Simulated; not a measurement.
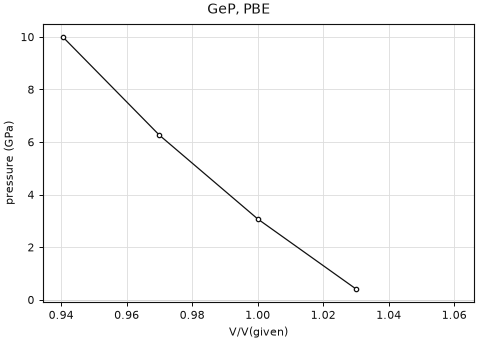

The picture above shows the pressure against V/V(given) for GeP, space group I4mm (No. 107).

Cell as given: a = 3.751 Å, b = 3.751 Å, c = 3.751 Å, α = 123.61°, β = 123.61°, γ = 83.85°; 2 atoms.

Computed with an electronic-structure code: periodic Kohn-Sham DFT of a crystal at fixed atoms, scaled to the stated factor times the given cell; pressure positive in compression. Level: PBE.

method frozen-core PAW; relativity scalar; k mesh 13×13×13; occupations Fermi–Dirac; smearing width 0.05 eV; wave cutoff 420 eV; PAW set soft_2.

V(given) is 17.52 Å³/atom.

The point at V/V(given) 1.060 is left out of the plot. What does the calculation give there?

| V/V(given) | pressure (GPa) |
| --- | --- |
| 1.060 | −1.9 |

Limits of the calculation: no gap: field gradients move with the k mesh; the atomic fractions, and in a volume scan the shape, are frozen while scaling, which makes layered, chain and framework solids too stiff.

Cost: 5 timed runs behind this (inputs of 2 atoms) needed 7.9 to 26 s of wall time each (median 9.2 s), on one thread (processor not recorded). The program was a development build.
